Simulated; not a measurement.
Given this structure:

```cif
data_structure
_symmetry_space_group_name_H-M 'P 1'
_symmetry_Int_Tables_number 1
_cell_length_a 7.8777
_cell_length_b 4.9275
_cell_length_c 7.8107
_cell_angle_alpha 90.000
_cell_angle_beta 90.000
_cell_angle_gamma 90.000
_cell_volume 303.19
loop_
_atom_site_label
_atom_site_type_symbol
_atom_site_fract_x
_atom_site_fract_y
_atom_site_fract_z
_atom_site_occupancy
Br1 Br 0.00000 0.00000 0.00000 1
Br2 Br 0.00000 0.00000 0.50000 1
Cl1 Cl 0.50000 0.21335 0.25000 1
Cl2 Cl 0.50000 0.78665 0.75000 1
Br3 Br 0.50000 0.50000 0.00000 1
Br4 Br 0.50000 0.50000 0.50000 1
Cl3 Cl 0.00000 0.71335 0.25000 1
Cl4 Cl 0.00000 0.28665 0.75000 1
```

### What does this file describe?

The solid is BrCl. The lattice is base-centred orthorhombic and the space group Cmcm (No. 63). One cell contains 4 Br, 4 Cl, 8 atoms in all. About every Br there are two Cl in a linear arrangement at 2.41 Å. Each Cl has two Br in a bent arrangement at 2.41 Å. The bonds build BrCl chains along [001].

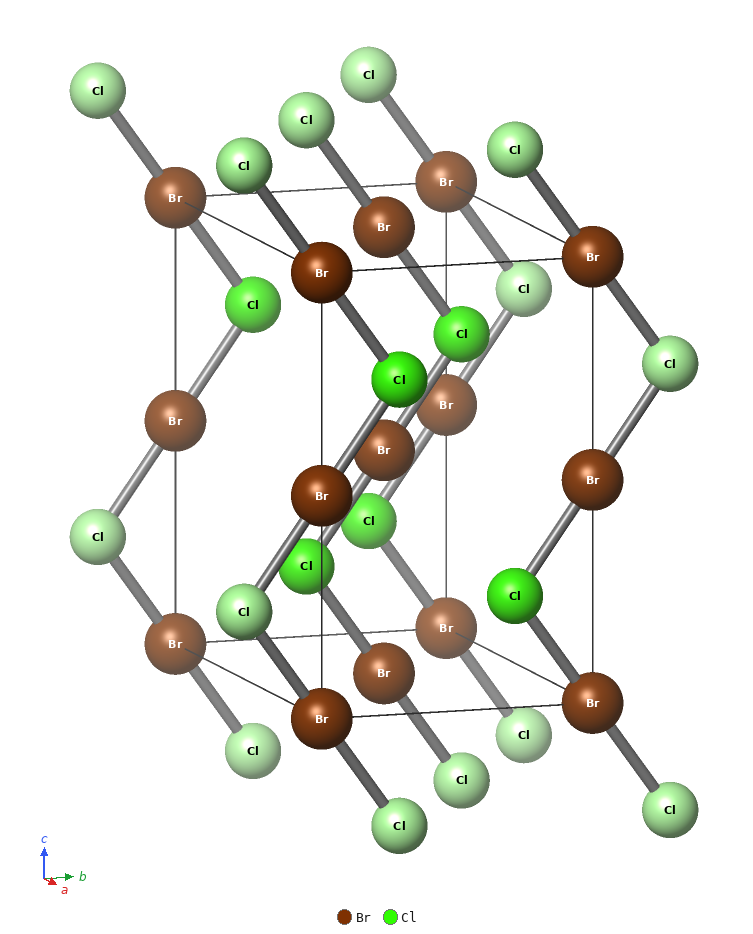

Crystal structure, ball-and-stick style, seen slightly off an axis. Atoms at the boundary of the conventional unit cell (the box) are drawn once for each face, edge or corner they touch. Atoms of adjacent cells appear where they bond to atoms in the box, in fainter colours. Colours: bromine brown, chlorine green.

Starting structure: a structure listed in the Materials Project. Earlier steps of the study may have refined or changed the cell and positions. The program was used for an electronic-structure calculation on it.

Run time: the LDA single point behind this (4 atoms in its input) took 10 s on one thread (processor not recorded). Command: `dft run input.yaml --threads 1 --pin off --max-ram 1228MiB --backend cpu --events-out ev --progress --plain --runs-dir out`. The program was a development build.
